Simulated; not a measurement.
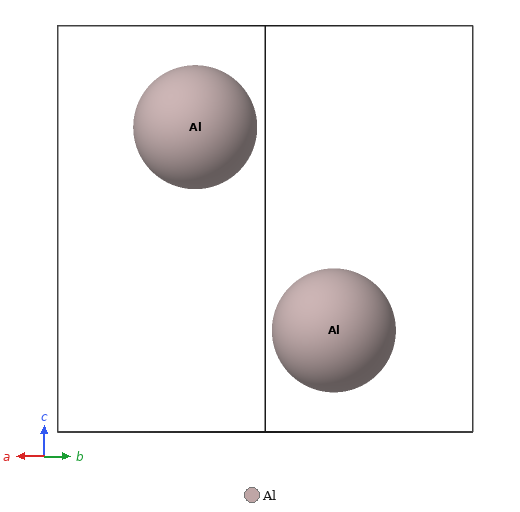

View along [110], drawn as a spheres-only model. The edges of the unit cell are marked.

Cell parameters: a = 2.720 Å, b = 2.825 Å, c = 4.673 Å, α = 90.00°, β = 90.00°, γ = 119.07°.

### How many atoms does the cell contain?

2 (aluminium), counting shared atoms by their share.

### What is the undistorted parent?

Strictly the space group is P2_1/m (No. 11, within 0.01 Å). It is a distorted form of a primitive hexagonal structure, space group P6_3/mmc (No. 194) within 0.25 Å: hexagonal close-packed (Mg type).

The structure comes from a structure listed in the Materials Project. It was relaxed with the program, DFT PBE+D3(BJ), scalar-relativistic, plane waves, PAW under a constraint or pressure on the cell, so some stress remains.

Time and hardware: the PBE+D3(BJ) cell relaxation behind this (2 atoms in its input) took 3.9 min (wall time) on one thread of Arm Neoverse V2, with a peak memory of 0.93 GiB. The host was shared with other jobs. The program was a development build.
